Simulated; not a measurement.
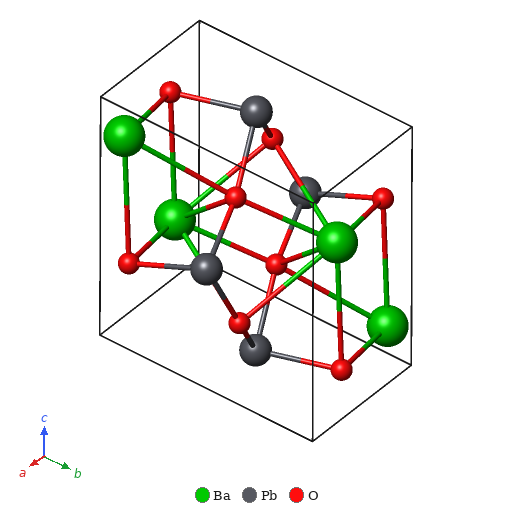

System: BaPbO₃, space group Imma (No. 74). The picture shows the cell.

Input file:
```
crystal:
  lattice:
    - [-3.0110573841, 4.2568169359, 3.0556576558]
    - [3.0110573841, -4.2568169359, 3.0556576558]
    - [3.0110573841, 4.2568169359, -3.0556576558]
  atoms:
    - { symbol: Ba, position: [0.7429711942, 0.9929711942, 0.75] }
    - { symbol: Ba, position: [0.2570288058, 0.0070288058, 0.25] }
    - { symbol: Pb, position: [0.5, 0.5, 0.0] }
    - { symbol: Pb, position: [0.0, 0.5, 0.5] }
    - { symbol: O, position: [0.707256061, 0.5, 0.707256061] }
    - { symbol: O, position: [0.1760651325, 0.4260651325, 0.75] }
    - { symbol: O, position: [0.8239348675, 0.5739348675, 0.25] }
    - { symbol: O, position: [0.707256061, 0.0, 0.207256061] }
    - { symbol: O, position: [0.292743939, 0.5, 0.292743939] }
    - { symbol: O, position: [0.292743939, 0.0, 0.792743939] }
kpoints:
  mp_grid: { grid: [4, 4, 4] }
hamiltonian:
  xc: pbesol
scf:
  occupations: { method: fixed }
phonons:
  method: dfpt
  dielectric: true
  qpoints: [[0, 0, 0]]
  rigid_motions: translations
```

Command:
```bash
dft run input.yaml --threads 4 --pin off --max-ram 6451MiB --backend cpu --events-out ev --progress --plain --runs-dir out
```

Calculation: Born effective charges by linear response at the zone centre, in units of the proton charge, Cartesian axes of the given cell; DFT, PBEsol, plane waves, PAW. Level: PBEsol, no spin polarisation.

```
            setting   value
periodic directions       3
         potentials     PAW
        wave cutoff  420 eV
             k mesh   4×4×4
```

Describe the result: the mean Born effective charge of each atom. The cases: Ba 1; Ba 2; Pb 1; Pb 2; O 1; O 2; O 3; O 4; O 5; O 6.

Pb 1 and Pb 2 share the largest size, 4.72 e, and the charges add up to 0.00 e. O 2 and O 3 are equally anisotropic; for O 2: its diagonal components run from −3.56 to −1.71 e.

```csv
atom,mean Born effective charge (e),Born charge xx (e),Born charge zz (e)
Ba 1,2.72,2.611,2.893
Ba 2,2.72,2.611,2.893
Pb 1,4.72,4.757,4.719
Pb 2,4.72,4.757,4.719
O 1,-2.48,-2.831,-2.699
O 2,-2.49,-1.706,-2.214
O 3,-2.49,-1.706,-2.214
O 4,-2.48,-2.831,-2.699
O 5,-2.48,-2.831,-2.699
O 6,-2.48,-2.831,-2.699
```

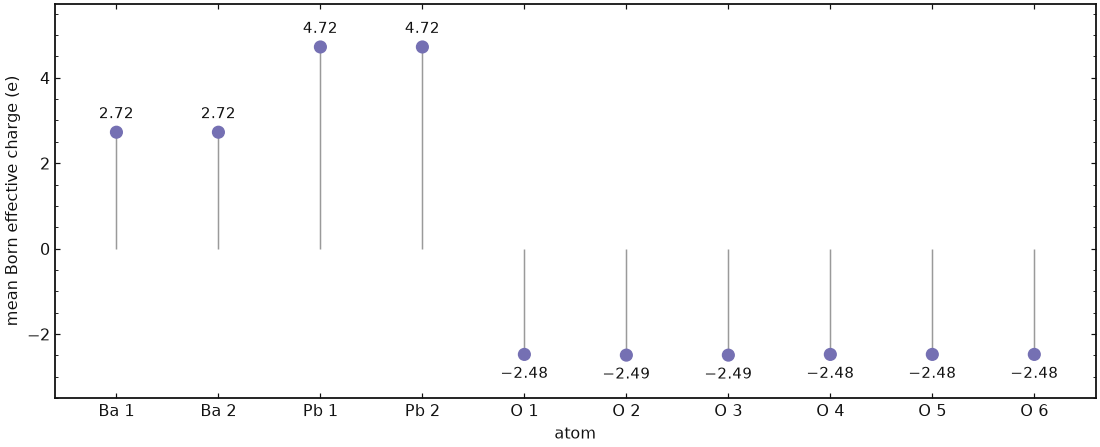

Note: response not fully shown to be converged on the k mesh.

The PBEsol phonon run behind this took 9.2 min of wall time on 4 threads of Intel Xeon at 2.5 GHz (Skylake/Cascade Lake), with a peak memory of 2 GiB. The host was shared with other jobs. The program was a development build.
